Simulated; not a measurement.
# Calculations on GePt

## 1. Relaxation

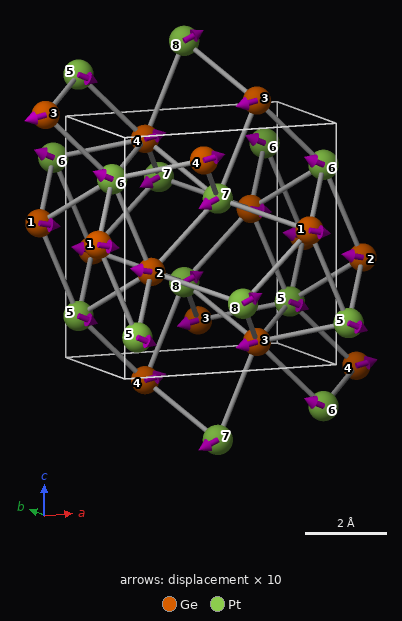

This is a relaxation of a crystal of GePt (set up in Pnma). The starting structure is drawn; purple arrows show the displacements, 10 times their true length.

Style: ball-and-stick. Shown: the cell of the calculation, slightly off an axis.

Level of theory: DFT PBEsol, scalar-relativistic, plane waves, PAW.

The input:
```yaml
crystal:
  lattice:
    - [5.732, 0.0, 0.0]
    - [0.0, 3.701, 0.0]
    - [0.0, 0.0, 6.088]
  atoms:
    - { symbol: Ge, position: [0.805, 0.75, 0.59] }
    - { symbol: Ge, position: [0.195, 0.25, 0.41] }
    - { symbol: Ge, position: [0.695, 0.25, 0.09] }
    - { symbol: Ge, position: [0.305, 0.75, 0.91] }
    - { symbol: Pt, position: [0.99, 0.75, 0.195] }
    - { symbol: Pt, position: [0.01, 0.25, 0.805] }
    - { symbol: Pt, position: [0.51, 0.25, 0.695] }
    - { symbol: Pt, position: [0.49, 0.75, 0.305] }
basis:
  ecutwfc: 420
kpoints:
  mp_grid: { grid: [6, 10, 6] }
hamiltonian:
  xc: pbesol
scf:
  occupations: { method: gaussian, width: 0.1 }
output:
  forces: true
  stress: true
  eigenvalues: true
  write_density: true
  write_potential: true
  elf: true
  volumetric_format: npy
relax:
  adjacent_minimum: "off"
  f_tol: 0.005
  max_steps: 80
  cell: { stress_tol: 0.05 }
```

Run as
```bash
dft run input.yaml --threads 2 --pin off --max-ram 5120MiB --backend cpu --events-out ev --progress --plain --runs-dir out
```

### What did the optimiser do to the structure, and how much energy did it gain?

The largest moves relative to the cell, 0.060 Å, are those of Ge1, Ge2, Ge3 and Ge4. Ge1 goes roughly along [3 0 −1]. Largest moves by element: Ge 0.060 Å, Pt 0.058 Å. Cell: a 5.732 → 5.741 Å (+0.2 %), b 3.701 → 3.700 Å (0.0 %), c 6.088 → 6.092 Å (+0.1 %). Volume +0.2 %. Near-neighbour distances that change, for instance: Ge1–Pt7 2.587 → 2.660 Å, Ge1–Pt6 2.553 → 2.524 Å, Ge1–Pt8 2.504 → 2.486 Å, Ge1–Pt5 2.628 → 2.639 Å. Bond angles that change, for instance: Ge1–Pt6–Ge4 161.1° → 157.3°, Pt5–Ge3–Pt5 91.3° → 88.1°, Ge4–Pt6–Ge4 91.3° → 88.1°. The space group stays Pnma (No. 62). After 5 accepted moves (6 points after the start) the energy has fallen by 8.6 meV per atom. The largest force component goes from 0.36 to 0.00085 eV/Å. The pressure goes from 0.92 to 0.00 GPa. The SCF was repeated once at an unchanged geometry on a basis and grid sized afresh for the cell, which shifted the energy by less than 0.05 meV per atom at most.

## 2. Relaxation

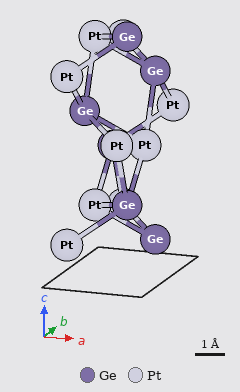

This is the input geometry for a relaxation of a slab of composition GePt (cut from the Pnma phase). The picture is a ball-and-stick view of the cell of the calculation, outlined in the plane, without the vacuum, seen slightly off an axis.

Case: (0 0 1) slab, atoms relaxed. The slab is the (0 0 1) face of GePt.

Method: DFT PBEsol, scalar-relativistic, plane waves, PAW.

The input:
```yaml
crystal:
  lattice:
    - [3.7003360032, 0.0, 0.0]
    - [0.0, 5.7406004532, 0.0]
    - [0.0, 0.0, 23.0661099447]
  atoms:
    - { symbol: Ge, position: [0.75, 0.6848405759, 0.3251523563] }
    - { symbol: Pt, position: [0.25, 0.999243469, 0.3523937367] }
    - { symbol: Pt, position: [0.25, 0.499243469, 0.3834768244] }
    - { symbol: Ge, position: [0.75, 0.1848405759, 0.4107182047] }
    - { symbol: Ge, position: [0.25, 0.8151594241, 0.4572170758] }
    - { symbol: Pt, position: [0.75, 0.500756531, 0.4844584561] }
    - { symbol: Pt, position: [0.75, 0.000756531, 0.5155415439] }
    - { symbol: Ge, position: [0.25, 0.3151594241, 0.5427829242] }
    - { symbol: Ge, position: [0.75, 0.6848405759, 0.5892817953] }
    - { symbol: Pt, position: [0.25, 0.999243469, 0.6165231756] }
    - { symbol: Pt, position: [0.25, 0.499243469, 0.6476062633] }
    - { symbol: Ge, position: [0.75, 0.1848405759, 0.6748476437] }
basis:
  ecutwfc: 420
kpoints:
  mp_grid: { grid: [9, 6, 1] }
hamiltonian:
  xc: pbesol
scf:
  occupations: { method: gaussian, width: 0.1 }
output:
  forces: true
  eigenvalues: true
  write_density: true
  write_potential: true
  elf: true
  volumetric_format: npy
relax:
  adjacent_minimum: "off"
  f_tol: 0.02
  max_steps: 60
efield:
  axis: 3
  dipole_correction: true
  ramp_width: 0.04
```

Launched with:
```bash
dft run input.yaml --threads 2 --pin off --max-ram 5120MiB --backend cpu --events-out ev --progress --plain --runs-dir out
```

Q: Predict the outcome.

A: The energy falls by 0.512 eV per cell of the calculation in 5 accepted moves (6 points after the start). Largest force component: 1.2 eV/Å at the start, 0.015 eV/Å at the end. 1 step only repeated the SCF at the same geometry. The largest moves relative to the structure's centre, 0.26 Å, are those of Pt2 and Pt11. Pt2 goes at 19° to the normal (+c side). By element the largest moves are Pt 0.26 Å, Ge 0.22 Å. The cell doesn't change. Among the contacts that change: Ge4–Pt7 2.639 → 2.857 Å, Ge8–Pt11 2.639 → 2.474 Å, Ge9–Pt10 2.660 → 2.575 Å, Ge9–Pt11 2.524 → 2.444 Å. Among the angles between lasting bonds that change: Ge9–Pt11–Ge12 157.3° → 173.7°, Ge8–Pt11–Ge9 71.4° → 83.6°, Pt6–Ge9–Pt11 108.6° → 96.6°.

After the run, drawn alike:

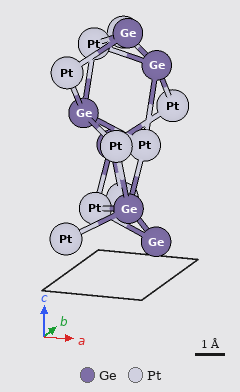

## 3. A change

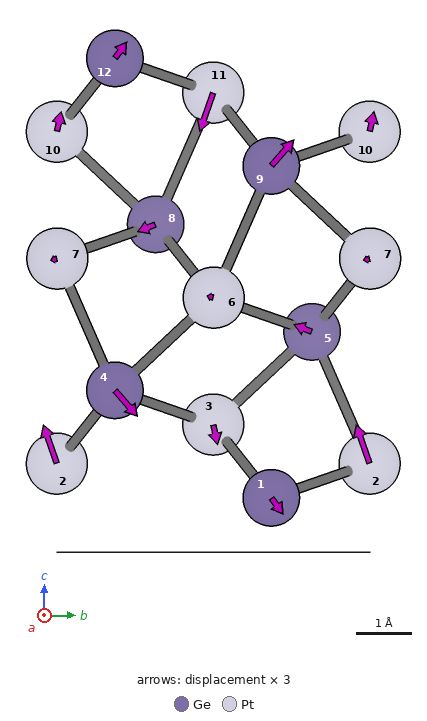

A (0 0 1) slab of GePt as cut from the relaxed bulk. The purple arrows show how the atoms are displaced, magnified 3 times. A ball-and-stick model of the 2 × 1 repeat of the cell, outlined in the plane, without the vacuum, seen along the a axis.

Method: DFT PBEsol, scalar-relativistic, plane waves, PAW. (plane-wave cutoff 420 eV; occupations gaussian; smearing width 0.1 eV; no spin polarisation) The k-mesh is chosen for each cell (9×6×6, 9×6×1).

Question: What was done to the structure, and with what result?

Answer: The atoms of the slab are relaxed at the bulk's in-plane cell. The surface energy (mean of the two faces) falls from 1.55 to 1.36 J/m². The top spacing, between the Ge and Pt planes, goes from 0.63 to 0.98 Å (+55.5 %), the bottom one (Ge to Pt) from 0.63 to 0.98 Å (+55.5 %). The cell doesn't change. The largest moves relative to the structure's centre, 0.26 Å, are those of Pt2 and Pt11. Pt2 goes at 19° to the normal (+c side). By element the largest moves are Pt 0.26 Å, Ge 0.22 Å. Some distances before and after: Ge–Pt 2.639 → 2.474 to 2.857 Å, Ge–Pt 2.660 → 2.575 to 2.661 Å, Ge–Pt 2.524 → 2.444 to 2.532 Å, Ge–Pt 2.486 → 2.483 to 2.512 Å.

Wall times, where recorded: PBEsol single point (2 runs, 8 to 12 atoms), 14 to 30 s each; PBEsol relaxation (12 atoms), 4 min. They ran on 2 threads of Intel Xeon 6975P-C (Granite Rapids) or Intel Xeon Platinum 8488C (Sapphire Rapids). Each time covers all that its run computed. The hosts were shared, so the times are rough. The program was a development build.
